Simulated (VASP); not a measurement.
## A series of single points on CuCl

System: CuCl (P6₃mc, 4 atoms in the cell).
Method: Kohn-Sham DFT of a periodic cell, PBE, VASP PAW PBE potentials, recommended, no spin polarisation (VASP 6.6.1).

The 7 runs differ only in the geometry, by an even scaling of the cell at fixed fractional positions. The structure derives from an entry of the Crystallography Open Database.

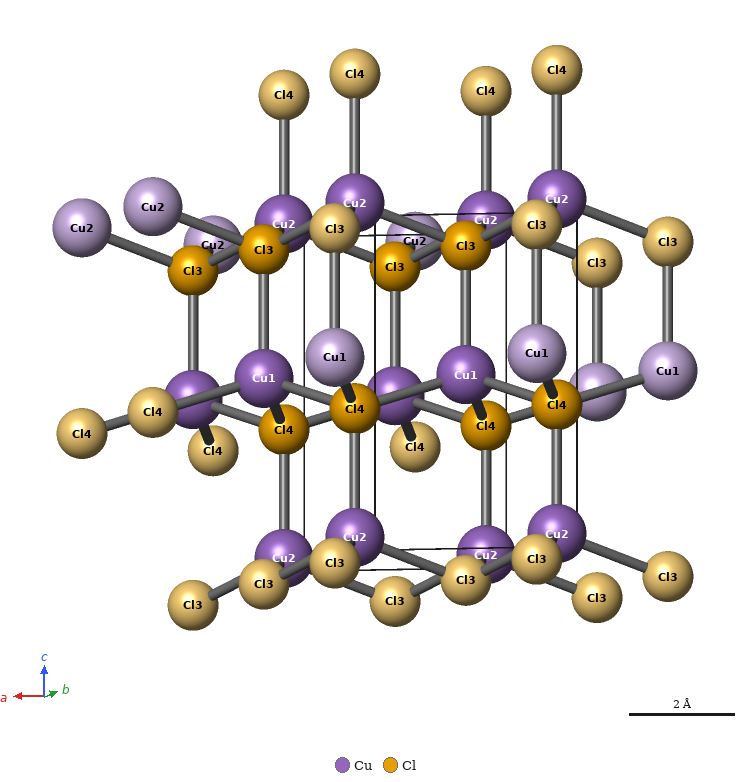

Figure 1. The structure of run 4 (ball-and-stick view of the cell of the calculation, repeated 2 × 2 × 1, seen at an oblique angle; neighbours outside the cell are drawn fainter; atoms are numbered from 1 in the order of the input).

**INCAR of run 4**
```
PREC = Accurate
ENCUT = 520
EDIFF = 1E-7
ISMEAR = -1
SIGMA = 0.05
LREAL = False
LASPH = True
NELM = 60
ALGO = Normal
ISIF = 2
LWAVE = False
LCHARG = False
GGA = PE
NBANDS = 26
```

**KPOINTS of run 4**
```
regular mesh
0
Gamma
  8 8 4
```

**POSCAR of run 4**
```
CuCl
1.0
    3.9100000000      0.0000000000      0.0000000000
   -1.9550000000      3.3861593288      0.0000000000
    0.0000000000      0.0000000000      6.4200000000
Cu Cl
2 2
Direct
    0.6666666667      0.3333333333      0.5000000000
    0.3333333333      0.6666666667      0.0000000000
    0.6666666667      0.3333333333      0.8850000000
    0.3333333333      0.6666666667      0.3850000000
```

Command:
```bash
cat potpaw_PBE.64/Cu/POTCAR potpaw_PBE.64/Cl/POTCAR > POTCAR
mpirun -np 1 vasp_std > vasp.out
```

Run 6 has the same physical settings and fractional positions; its lattice vectors (Å) are:
```
   3.961453    0.000000    0.000000
  -1.980727    3.430719    0.000000
   0.000000    0.000000    6.504483
```

**Results, with one run withheld**

| run | volume per atom (Å³) | free energy per atom, from the lowest run given (meV) | pressure (GPa) | gap on the mesh (eV) |
| --- | --- | --- | --- | --- |
| 1 | 19.975 | 0.00 | 0.25 | 0.55 |
| 2 | 20.400 | 0.51 | −0.76 | 0.51 |
| 3 | 20.825 | 3.49 | −1.61 | 0.48 |
| 4 | 21.250 | 8.64 | −2.39 | 0.44 |
| 5 | 21.675 | 15.69 | −3.05 | 0.42 |
| 6 | 22.100 | ? | ? | ? |
| 7 | 22.525 | 34.59 | −4.15 | 0.36 |

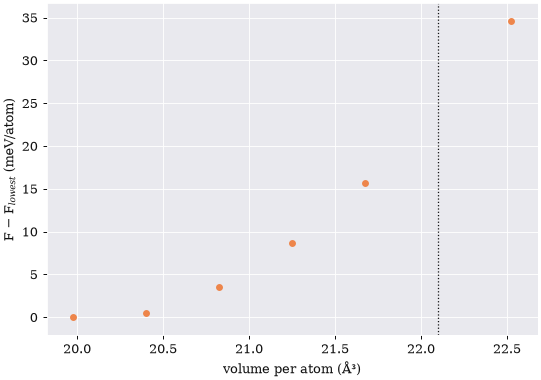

Figure 2. Free energy per atom of the runs given; the dotted line marks run 6.

Estimate the energy of run 6 from the others.

A cubic polynomial in V^(−2/3) (the Birch–Murnaghan form), fitted to the 6 runs given, misses them by under 0.01 meV per atom. With x = V^(−2/3) − 0.13104 Å⁻², it reads F = 6.3516 − 3047.2 x + 3.5171e+05 x² + 1.5753e+06 x³ (meV per atom). At run 6 it gives 24.41 meV per atom, and the run itself gives 24.41. The slope of the fit gives a pressure −dF/dV of −3.57 GPa there, and the run prints −3.63 GPa. The two needn't agree exactly: the fit is approximate, and the printed stress carries an error of its own. The fit has its minimum at 20.104 Å³ per atom, where V d²F/dV² gives 48.2 GPa. Cell shape and fractional positions are held, so this is the stiffness under even scaling; the relaxed bulk modulus wasn't computed. The gap on the mesh goes, without turning, from 0.55 eV in run 1 to 0.36 eV in run 7; run 6 has 0.39 eV. These are gaps of this functional on this mesh, which can miss the band edges; they aren't the measured gap.

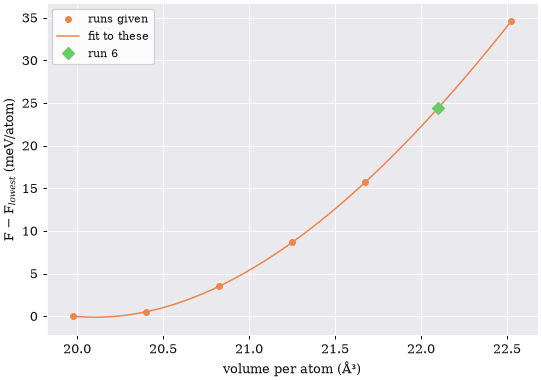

Figure 3. The fit and the withheld run.

**OSZICAR and lines of OUTCAR (run 6)**
```
N       E                     dE             d eps       ncg     rms          rms(c)
DAV:   1     0.318226753906E+03    0.31823E+03   -0.15948E+04  1560   0.165E+03
DAV:   2     0.307462705270E+02   -0.28748E+03   -0.27175E+03  1598   0.345E+02
DAV:   3    -0.108665875144E+02   -0.41613E+02   -0.40555E+02  2152   0.148E+02
DAV:   4    -0.128700041430E+02   -0.20034E+01   -0.19914E+01  2100   0.320E+01
DAV:   5    -0.129444210489E+02   -0.74417E-01   -0.74395E-01  2234   0.561E+00    0.649E+00
DAV:   6    -0.126736010482E+02    0.27082E+00   -0.30181E+00  2348   0.327E+01    0.389E+00
DAV:   7    -0.125754697635E+02    0.98131E-01   -0.10631E+00  1938   0.189E+01    0.235E+00
DAV:   8    -0.125721392890E+02    0.33305E-02   -0.23844E-02  2542   0.164E+00    0.711E-01
DAV:   9    -0.125722209862E+02   -0.81697E-04   -0.90841E-03  2410   0.149E+00    0.115E-01
DAV:  10    -0.125724439054E+02   -0.22292E-03   -0.88696E-04  2388   0.422E-01    0.510E-02
DAV:  11    -0.125726232453E+02   -0.17934E-03   -0.29719E-04  1712   0.124E-01    0.271E-02
DAV:  12    -0.125726243625E+02   -0.11172E-05   -0.10724E-05  2398   0.348E-02    0.206E-02
DAV:  13    -0.125726262401E+02   -0.18776E-05   -0.11895E-05  2020   0.452E-02    0.859E-03
DAV:  14    -0.125726262256E+02    0.14498E-07   -0.15093E-06  2504   0.127E-02    0.748E-03
DAV:  15    -0.125726258418E+02    0.38376E-06   -0.14118E-07  1134   0.923E-03    0.258E-03
DAV:  16    -0.125726256831E+02    0.15873E-06   -0.61728E-07  1674   0.539E-03    0.192E-03
DAV:  17    -0.125726257386E+02   -0.55500E-07   -0.45382E-08   856   0.355E-03
   1 F= -.12572626E+02 E0= -.12572513E+02  d E =-.224785E-03
[... from OUTCAR:]
  free energy    TOTEN  =       -12.57262574 eV
  energy without entropy =      -12.57240095  energy(sigma->0) =      -12.57251335
 E-fermi :   3.1675     XC(G=0):  -8.8740     alpha+bet : -7.8457
  free  energy   TOTEN  =       -12.5726257386 eV
  energy  without entropy=      -12.5724009538  energy(sigma->0) =      -12.57251335
```

Wall times with 4 atoms in the input: PBE single point, 1.9 min; PBE equation of state (6 runs), 73 s to 2.2 min each. They ran on one MPI rank of Intel Xeon Platinum 8375C (Ice Lake). This isn't a like-for-like benchmark. The hosts were shared with other jobs.
